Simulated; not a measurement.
**Geometry relaxation of MoWS₄ (part 2 of 3)**

Continued. System: MoWS₄ (interface cell, 36 atoms in the cell). Method: DFT PBEsol, scalar-relativistic, plane waves, PAW, no spin polarisation; cutoff 420 eV, 5×4×2 k-mesh, Gaussian smearing of 0.02 eV. The structure derives from an entry of the Crystallography Open Database. It belongs to a series of runs on one base structure; here: coherent stack.

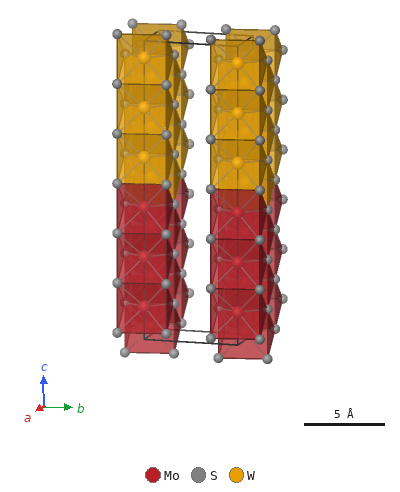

**Figure 1.** The geometry at step 4 of the log (polyhedral view of the reduced cell, seen slightly off an axis; polyhedra are completed across the faces of the cell).

### Log, continued
```
SCF iter   1: F=—  HF=-112195.481543 eV  |F-HF|=—  |Δ(HF+E_count)|=         —  Δρ=7.18e-4  dr2=1.96e-3  ethr=6.14e-7  ⟨swp⟩=4.5  Hψ=16220  notcnv=0  defer=3
preconditioner: auto → Resta (q_TF=auto, 2.417 Å⁻¹)  ε∞=8.0  [insulator: Δε(μ)=1.023 eV  Ē_g=8.134 eV  σ=0.020 eV  W_gap=1.00  n_scr=150 (ndim 8)  ℏωp=21.5 eV  f_vac=0.018  D(μ)=0.00/eV (n_scr^D=0)  ε∞_Penn≈8.0]
SCF iter   2: F=—  HF=-112195.481256 eV  |F-HF|=—  |Δ(HF+E_count)|=   2.88e-4  Δρ=4.08e-4  dr2=5.71e-4  ethr=6.14e-7  ⟨swp⟩=1.3  Hψ=4230  notcnv=0
SCF iter   3: F=—  HF=-112195.481187 eV  |F-HF|=—  |Δ(HF+E_count)|=   6.90e-5  Δρ=1.38e-4  dr2=3.53e-4  ethr=1.83e-7  ⟨swp⟩=2.2  Hψ=6017  notcnv=0
SCF iter   4: F=—  HF=-112195.481625 eV  |F-HF|=—  |Δ(HF+E_count)|=   4.38e-4  Δρ=3.21e-5  dr2=9.92e-6  ethr=1.13e-7  ⟨swp⟩=2.1  Hψ=5187  notcnv=0
SCF iter   5: F=—  HF=-112195.481624 eV  |F-HF|=—  |Δ(HF+E_count)|=   2.77e-7  Δρ=1.63e-5  dr2=2.85e-6  ethr=3.18e-9  ⟨swp⟩=2.0  Hψ=6010  notcnv=0
SCF iter   6: F=—  HF=-112195.481624 eV  |F-HF|=—  |Δ(HF+E_count)|=   5.10e-8  Δρ=7.34e-6  dr2=6.53e-7  ethr=9.15e-10  ⟨swp⟩=2.3  Hψ=5705  notcnv=0
SCF iter   7: F=-112195.481624 eV  HF=-112195.481624 eV  |F-HF|=7.46e-8  |Δ(HF+E_count)|=   4.09e-8  Δρ=3.21e-6  dr2=1.65e-7  ethr=1.52e-10  ⟨swp⟩=17.0  Hψ=33828  notcnv=0
SCF 3 converged in 7 iterations: F = -112195.481624 eV  dr2 = 1.65e-7
  greatest PAW one-centre occupation: 1.000 electrons in one spin orbital (limit 2), on the W atom at site 33 (counted from 0), in its partial waves of l = 0
relax step   3: F+E_penalty+E_count = -112195.48162426 eV  Δ(F+E_penalty+E_count) = -2.549e-3 eV  max|allowed force component| = 6.397e-3 eV/Å  Δτ_max = 0.0091 Å  P = +0.120 GPa  Ω = 645.809 Å³  energy of the carried Pulay correction = -1.468e-5 eV  fix = [a, b, gamma]  reactions: a +0.215, b +0.140 GPa; gamma +0.039 GPa/rad  (7 SCF iters, dr2 threshold 4.73e-7 eV, accepted)
Initial wavefunctions: pseudopotential atomic-orbital guess (no wavefunctions were taken with the density)
iter 1 solved again at ethr=1.33e-7 eV; its pass at ethr=3.10e-3 eV (dr2=4.15e-4 eV) is discarded
SCF iter   1: F=—  HF=-112195.481162 eV  |F-HF|=—  |Δ(HF+E_count)|=         —  Δρ=3.44e-6  dr2=1.54e-7  ethr=1.33e-7  ⟨swp⟩=4.0  Hψ=30363  notcnv=0
eigensolver tolerance schedule: the retry pair's looser diagonalisation over-reported the residual by 2703.51 of it (diagonalisation noise at 0.13 of the residual, at the tolerance the schedule requests for it); recorded, not acted on — ethr = c·dr2/N_el stays at c = 1.0e-1
preconditioner: auto → Resta (q_TF=auto, 2.417 Å⁻¹)  ε∞=8.0  [insulator: Δε(μ)=1.025 eV  Ē_g=8.135 eV  σ=0.020 eV  W_gap=1.00  n_scr=150 (ndim 8)  ℏωp=21.5 eV  f_vac=0.018  D(μ)=0.00/eV (n_scr^D=0)  ε∞_Penn≈8.0]
SCF iter   2: F=—  HF=-112195.481638 eV  |F-HF|=—  |Δ(HF+E_count)|=   4.77e-4  Δρ=2.02e-6  dr2=6.62e-8  ethr=4.92e-11  ⟨swp⟩=3.8  Hψ=9886  notcnv=0
SCF iter   3: F=—  HF=-112195.481639 eV  |F-HF|=—  |Δ(HF+E_count)|=   1.05e-8  Δρ=1.41e-6  dr2=3.20e-8  ethr=2.12e-11  ⟨swp⟩=2.0  Hψ=4727  notcnv=0
SCF iter   4: F=—  HF=-112195.481639 eV  |F-HF|=—  |Δ(HF+E_count)|=   1.29e-8  Δρ=1.17e-6  dr2=2.18e-8  ethr=1.03e-11  ⟨swp⟩=2.0  Hψ=6060  notcnv=0
SCF iter   5: F=-112195.481639 eV  HF=-112195.481639 eV  |F-HF|=5.53e-10  |Δ(HF+E_count)|=   1.79e-9  Δρ=3.13e-7  dr2=6.81e-10  ethr=1.04e-12  ⟨swp⟩=6.9  Hψ=25494  notcnv=0
SCF 4 converged in 5 iterations: F = -112195.481639 eV  dr2 = 6.81e-10
relax step   4: F+E_penalty+E_count = -112195.48163851 eV  Δ(F+E_penalty+E_count) = -1.425e-5 eV  max|allowed force component| = 6.386e-3 eV/Å  Δτ_max = 0.0000 Å  P = +0.121 GPa  Ω = 645.809 Å³  fix = [a, b, gamma]  reactions: a +0.215, b +0.140 GPa; gamma +0.039 GPa/rad  stress off target by 6.52e-3 GPa on what of the cell is left free  SCF on the basis re-selected at this cell (its energy is not comparable with the rows above)  (5 SCF iters)
basis re-selected at this cell: Δ(F+E_penalty+E_count) = -1.425e-5 eV, ΔP = +0.000 GPa vs the last step (what re-selecting the basis moved, of the pressure what is left beyond the Pulay correction that the steps carried, after the strain that the cell walked since its last selection, with what the two solves' SCF thresholds leave and, on support functions, any second-order correction that the steps lacked; it is no measure of the basis error at this ecutwfc). This SCF's stress stands 6.52e-3 GPa from its target on what of the cell is left free (relax.cell.stress_tol is 1.50e-1 GPa) and its largest allowed force component is 6.39e-3 eV/Å (relax.f_tol is 2.00e-2 eV/Å): within both
SCF converged after 5 iterations
Free energy (F): -112195.481639 eV
Harris-Foulkes:  -112195.481639 eV  (|F-HF|=5.53e-10)
Internal energy: -112195.481639 eV  (E = F + TS)
E sigma→0 (E₀):  -112195.481639 eV
Fermi energy:    11.521117 eV
--- Per-component energies (eV) ---
  E_band       = -2128.905047
  E_kinetic    = 7942.509469
  E_local      = -23408.675622  (includes V_loc(G=0)·N_el)
  E_nonlocal   = 1570.799990
  E_hartree    = 9219.540772
  E_xc         = -5007.964424
  E_vxc        = -4919.629047  (∫ρ·V_xc dr)
  E_paw        = -83498.716283  (= ΣΔE_a)
  E_vpaw       = -1752.992462  (= ΣTr[D̂ρ^β])
  E_aug_tail   = -0.000220  (compensation charges beyond the density's cutoff)
  E_ewald      = -19017.048652
  E_core_change = 4.073332  (= ΣΔE_core)
  E_smearing   = -0.000000  (= −TS)
  E_closure    = -0.000000  (closes the sum)
  Σ components = -112195.481639   (vs F -112195.481639, Δ=0.00e0)
--- Forces (eV/Å), atoms counted from 1 ---
  atom   1  Mo     0.00256568     0.00080399     0.00491236
  atom   2  S     -0.00384228    -0.00062607     0.00490130
  atom   3  S     -0.00250194     0.00081893     0.00302926
  atom   4  Mo    -0.00162800    -0.00043968     0.00136526
  atom   5  S     -0.00131194    -0.00036472    -0.00122741
  atom   6  S     -0.00062569    -0.00046045    -0.00104479
  atom   7  Mo    -0.00006753    -0.00064287    -0.00068187
  atom   8  S     -0.00040489    -0.00045126    -0.00129991
  atom   9  S     -0.00103218     0.00077747    -0.00131972
  atom  10  Mo    -0.00007225    -0.00064335     0.00067692
  atom  11  S     -0.00040516    -0.00044961     0.00129456
  atom  12  S     -0.00103155     0.00077527     0.00131337
  atom  13  Mo    -0.00162188    -0.00043982    -0.00135623
  atom  14  S     -0.00131135    -0.00034510     0.00121199
  atom  15  S     -0.00062658    -0.00048367     0.00103018
  atom  16  Mo     0.00253626     0.00080463    -0.00486302
  atom  17  S     -0.00382930    -0.00060215    -0.00491473
  atom  18  S     -0.00248808     0.00079336    -0.00303452
  atom  19  W     -0.00038486    -0.00088671     0.00638601
  atom  20  S      0.00219254     0.00373321    -0.00308762
  atom  21  S      0.00104416    -0.00377321    -0.00202402
  atom  22  W     -0.00028226     0.00074466     0.00629205
  atom  23  S      0.00241338    -0.00042666     0.00177773
  atom  24  S      0.00141628     0.00062703     0.00112388
  atom  25  W      0.00137768     0.00078326    -0.00104898
  atom  26  S      0.00006775    -0.00085799     0.00032881
  atom  27  S      0.00101672     0.00064111     0.00051868
  atom  28  W      0.00137690     0.00078357     0.00108509
  atom  29  S      0.00007093    -0.00086262    -0.00034656
  atom  30  S      0.00101844     0.00064707    -0.00051706
  atom  31  W     -0.00028162     0.00074746    -0.00631137
  atom  32  S      0.00241281    -0.00044582    -0.00178566
  atom  33  S      0.00141709     0.00065008    -0.00111063
  atom  34  W     -0.00041379    -0.00088311    -0.00636729
  atom  35  S      0.00219063     0.00373001     0.00307154
  atom  36  S      0.00104275    -0.00376776     0.00202236
  max |Σ_I F_I| component: 8.49e-6 eV/Å
--- Stress (GPa, compression-positive) ---
        0.215680       0.001716       0.000000
        0.001716       0.139431      -0.000035
        0.000000      -0.000035       0.006522
  P = ⅓ Tr σ = 0.1205 GPa (1.205 kbar)
--- Band table (eV; the first three rows and the last of 22) ---
  k-point 0: bands = ["-63.3709", "-63.3702", "-63.3559", "-63.3510", "-63.3428", "-63.3383", "-50.3553", "-50.3337", "-50.3173", "-50.3167", "-50.3002", "-50.3000", "-27.8388", "-27.7914", "-27.7566", "-27.7552", "-27.6978", "-27.6937", "-27.6743", "-27.6603", "-27.6534", "-27.6357", "-27.6188", "-27.6133", "-27.6070", "-27.6058", "-27.6007", "-27.5453", "-27.5290", "-27.4928", "-24.7083", "-24.6376", "-24.6075", "-24.6043", "-24.5554", "-24.5342", "-24.5190", "-24.5051", "-24.4870", "-24.4780",
      "-24.4711", "-24.4638", "-24.4624", "-24.4381", "-24.4222", "-24.3622", "-24.3472", "-24.3196", "-4.3742", "-3.9588", "-3.8229", "-3.0572", "-3.0302", "-2.5078", "-2.3625", "-2.3110", "-2.1079", "-2.1075", "-2.0598", "-2.0563", "-2.0523", "-1.9276", "-1.8797", "-1.8220", "-1.8014", "-1.7834", "-1.7583", "-1.7313", "-1.6671", "-1.6552", "-1.6166", "-1.6043", "3.6745", "4.0202", "4.1542", "4.2953", "4.4895", "4.6156", "4.6188", "4.6326",
      "4.7167", "4.7230", "4.8601", "4.8721", "4.9330", "4.9538", "5.1681", "5.1688", "5.2033", "5.3211", "5.3463", "5.9709", "5.9713", "6.0024", "6.0417", "6.1607", "6.3135", "6.3537", "6.4317", "6.4614", "6.5676", "6.5684", "6.6542", "6.6563", "6.9418", "6.9589", "6.9710", "6.9738", "7.1091", "7.1130", "7.1255", "7.2299", "7.2307", "7.2446", "7.2476", "7.2937", "7.3020", "7.6705", "7.6762", "7.6768",
      "7.6819", "7.8938", "7.8944", "8.0068", "8.0074", "8.0634", "8.1077", "8.1154", "8.2475", "8.2561", "8.2822", "8.2831", "8.3190", "8.3198", "8.6314", "8.6331", "8.8713", "8.8796", "9.2823", "9.4435", "9.4490", "9.5263", "9.5532", "9.5542", "9.6770", "9.7968", "9.8199", "9.8519", "9.8721", "9.8739", "9.8791", "9.8819", "10.0837", "10.0865", "10.4111", "10.4113", "12.0334", "12.0343", "12.2068", "12.2179",
      "12.4911", "12.5285", "12.7308", "12.7397", "12.8075", "12.8449", "13.0017", "13.0075", "13.0807", "13.1036", "13.1496", "13.2691", "13.2803", "13.3269", "13.3291", "13.4036", "13.4419", "13.4835", "13.5338", "13.5521", "13.5825", "13.5917", "13.6236", "13.6871", "13.7711", "13.8352", "13.8992", "13.9201", "13.9389", "13.9652", "14.1419", "14.1812"]
  k-point 1: bands = ["-63.3709", "-63.3702", "-63.3559", "-63.3510", "-63.3428", "-63.3383", "-50.3553", "-50.3337", "-50.3173", "-50.3167", "-50.3002", "-50.3000", "-27.8388", "-27.7914", "-27.7566", "-27.7552", "-27.6978", "-27.6937", "-27.6743", "-27.6603", "-27.6534", "-27.6357", "-27.6188", "-27.6133", "-27.6070", "-27.6058", "-27.6007", "-27.5453", "-27.5290", "-27.4928", "-24.7083", "-24.6376", "-24.6075", "-24.6043", "-24.5554", "-24.5342", "-24.5190", "-24.5051", "-24.4870", "-24.4780",
      "-24.4711", "-24.4638", "-24.4624", "-24.4381", "-24.4222", "-24.3622", "-24.3472", "-24.3196", "-4.3612", "-4.0641", "-3.5398", "-3.4871", "-2.5511", "-2.5375", "-2.5040", "-2.3951", "-2.2140", "-2.2077", "-2.0482", "-1.9258", "-1.9132", "-1.9021", "-1.8984", "-1.8325", "-1.8301", "-1.8174", "-1.7255", "-1.7122", "-1.6865", "-1.6741", "-1.6203", "-1.6071", "3.6910", "4.0067", "4.0703", "4.3556", "4.5757", "4.6126", "4.6781", "4.6833",
      "4.7336", "4.7561", "4.8035", "4.8086", "4.9095", "4.9096", "5.0712", "5.0941", "5.1402", "5.1819", "5.7847", "5.8017", "6.0680", "6.1268", "6.1664", "6.2430", "6.2836", "6.3348", "6.3545", "6.3928", "6.4820", "6.4832", "6.7380", "6.7506", "6.7787", "6.8077", "6.9808", "7.0271", "7.0766", "7.0833", "7.0854", "7.1161", "7.2872", "7.3028", "7.3090", "7.3112", "7.4361", "7.4940", "7.6582", "7.6585",
      "7.7432", "7.7906", "7.8551", "7.8606", "8.0934", "8.1510", "8.2123", "8.2206", "8.2591", "8.2611", "8.2996", "8.2998", "8.4891", "8.4892", "8.6796", "8.6823", "8.7245", "8.7377", "9.0589", "9.0651", "9.6377", "9.6425", "9.6631", "9.6906", "9.6987", "9.7078", "9.7848", "9.8171", "9.8351", "9.8632", "9.9052", "9.9230", "10.1803", "10.1828", "10.2962", "10.2968", "12.0866", "12.0940", "12.2815", "12.2993",
      "12.3663", "12.4050", "12.5518", "12.5767", "12.9322", "12.9697", "13.0276", "13.1115", "13.1519", "13.1744", "13.2323", "13.2679", "13.2994", "13.3332", "13.3617", "13.3802", "13.4090", "13.4706", "13.5162", "13.5238", "13.5403", "13.5647", "13.6044", "13.6709", "13.6916", "13.7760", "13.8005", "13.8336", "13.9134", "13.9282", "14.3004", "14.4055"]
  k-point 2: bands = ["-63.3709", "-63.3702", "-63.3559", "-63.3510", "-63.3428", "-63.3383", "-50.3553", "-50.3337", "-50.3173", "-50.3167", "-50.3002", "-50.3000", "-27.8388", "-27.7914", "-27.7566", "-27.7552", "-27.6978", "-27.6937", "-27.6743", "-27.6604", "-27.6534", "-27.6357", "-27.6188", "-27.6133", "-27.6070", "-27.6058", "-27.6007", "-27.5453", "-27.5290", "-27.4928", "-24.7083", "-24.6376", "-24.6075", "-24.6043", "-24.5555", "-24.5342", "-24.5190", "-24.5051", "-24.4870", "-24.4780",
      "-24.4711", "-24.4638", "-24.4624", "-24.4381", "-24.4222", "-24.3622", "-24.3472", "-24.3196", "-4.2915", "-3.8755", "-3.7344", "-2.9837", "-2.9559", "-2.6733", "-2.5117", "-2.4632", "-2.1643", "-2.1599", "-2.0927", "-2.0690", "-2.0684", "-1.9108", "-1.8832", "-1.8390", "-1.8234", "-1.8081", "-1.7655", "-1.7118", "-1.6668", "-1.6556", "-1.6157", "-1.6054", "3.9741", "4.0608", "4.4341", "4.5065", "4.5895", "4.6218", "4.6228", "4.6629",
      "4.7791", "4.8014", "4.9720", "4.9880", "5.0895", "5.0916", "5.1643", "5.1645", "5.2713", "5.3421", "5.3492", "5.9669", "5.9683", "6.0133", "6.0153", "6.0435", "6.1695", "6.2159", "6.4138", "6.4267", "6.5776", "6.5847", "6.6472", "6.6492", "6.9560", "6.9578", "6.9760", "6.9781", "6.9963", "7.0218", "7.0807", "7.0840", "7.0948", "7.2407", "7.2428", "7.2862", "7.2876", "7.5290", "7.5307", "7.6651",
      "7.6711", "7.8022", "7.8084", "7.9981", "7.9988", "8.1129", "8.1139", "8.2749", "8.2841", "8.2917", "8.2927", "8.2934", "8.3031", "8.3746", "8.4047", "8.5882", "8.5910", "8.8828", "8.8908", "9.1472", "9.1709", "9.2450", "9.2633", "9.3583", "9.5653", "9.5678", "9.6067", "9.8514", "9.8546", "10.0352", "10.0380", "10.3405", "10.3411", "10.4106", "10.4106", "10.6904", "12.2266", "12.2294", "12.3696", "12.3809",
      "12.7332", "12.7454", "12.7795", "12.8260", "12.8891", "12.8983", "13.0028", "13.0130", "13.1016", "13.1365", "13.1565", "13.2610", "13.2993", "13.3157", "13.3255", "13.3679", "13.4237", "13.4510", "13.4983", "13.5305", "13.5765", "13.5954", "13.6401", "13.7120", "13.7819", "13.8243", "13.8903", "13.9133", "13.9436", "13.9808", "14.0260", "14.0305"]
```

Run time: the PBEsol cell relaxation behind this (36 atoms in its input) needed 3.5 min of wall time on 4 threads of Intel Xeon 6975P-C (Granite Rapids), with a peak memory of 3.9 GiB. The command was `dft run input.yaml --threads 4 --pin off --max-ram 10240MiB --backend cpu --events-out ev --progress --plain --runs-dir out`. The host was shared, so the time is rough. The program was a development build.
